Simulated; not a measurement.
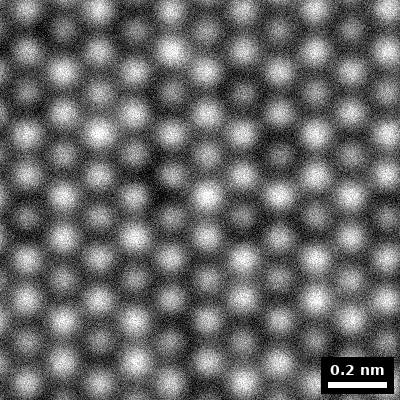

HRTEM-like image of C (P6_3/mmc, No. 194) along [001]. Simulated in the weak-phase-object approximation with neutral-atom potentials: 80 kV, Cs = −15 µm, defocus +95 Å (negative is underfocus), defocus spread 12 Å, aperture 0.83 1/Å. Shot noise and the speckle of an amorphous layer were added. Model: the end point of a relaxation with DFT PBE, scalar-relativistic, plane waves, PAW.

Question: What point resolution do these settings give, and which lattice spacings pass?

Answer: About 1.2 Å (0.66 |Cs|^(1/4) λ^(3/4) with λ = 0.0418 Å). The spacings that carry visible contrast are {100} at 2.18 Å, {110} at 1.26 Å.

Question: Do the atom columns appear dark or bright, and why?

Answer: Bright. With negative Cs and overfocus sin χ is positive over the pass band, so the strongest columns (C) come out brighter than the background.

Run time: the PBE cell relaxation behind this (16 atoms in its input) needed 44 s on one thread (processor not recorded). The program was a development build.
